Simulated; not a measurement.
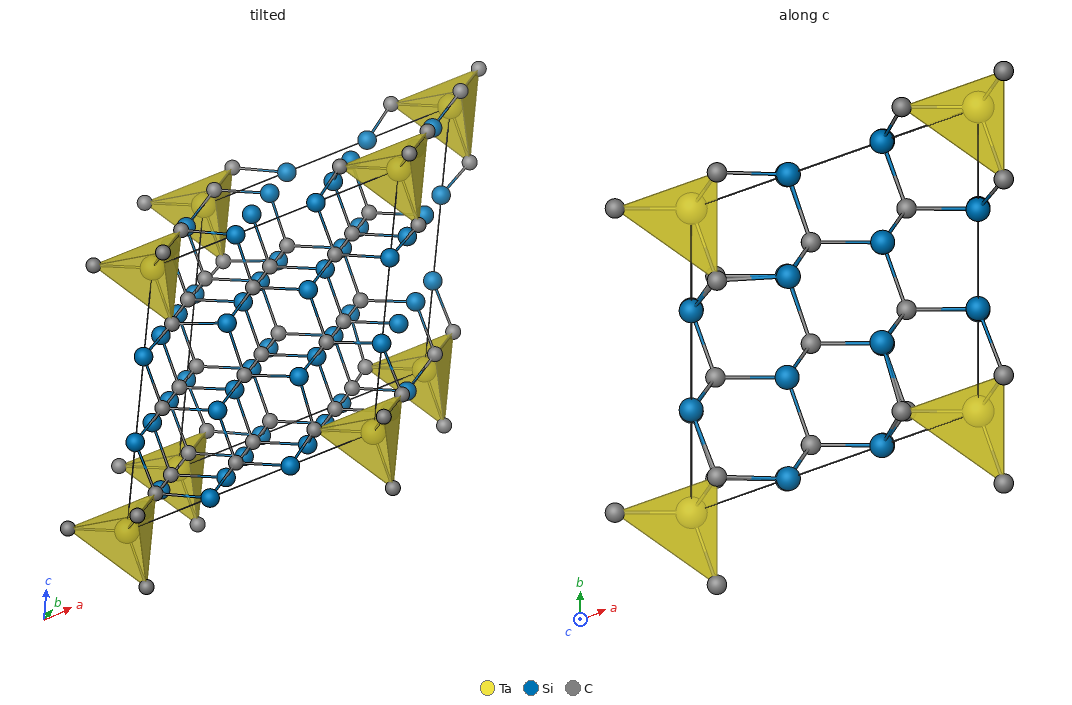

View slightly off an axis and along the c axis, drawn as a polyhedral model. The frame is the simulation cell; atoms at its boundary are shown with their periodic copies. A few atoms beyond the faces are included.

Size of the cell: a = 9.24 Å, b = 9.24 Å, c = 9.24 Å, α = 60.00°, β = 60.00°, γ = 60.00°.

The composition is TaSi26C27.

**Give the crystal system and centring.**

Face-centred cubic.

**To which atoms is each Ta bonded?**

Each Ta has four C in a tetrahedral arrangement at about 2.0 Å.

**What does the coordination shell of Si look like?**

Four C in a tetrahedral arrangement at about 1.9 Å.

**Describe the connectivity.**

The bonds build a three-dimensional framework.

**How are the polyhedra built and linked?**

The polyhedra are TaC4 tetrahedra; they share no atoms with one another.

Provenance: a structure as deposited in the Crystallography Open Database, repeated into a supercell with a point defect put in. The atoms were relaxed in a fixed cell with the program, DFT, PBE, plane-wave PAW, scalar-relativistic.

At this level of theory the cell isn't at rest (compressed, at 8 GPa), so its distances can differ from those at equilibrium, the more so the softer the solid.

Run time: the run behind this (54 atoms in its input) needed 3 min (wall time) on one thread of Arm Neoverse V1, with a peak memory of 1.1 GiB. Launch command: `dft run input.yaml --threads 1 --pin off --max-ram 3072MiB --backend cpu --events-out ev --progress --plain --runs-dir out`. The host was shared with other jobs. The program was a development build.
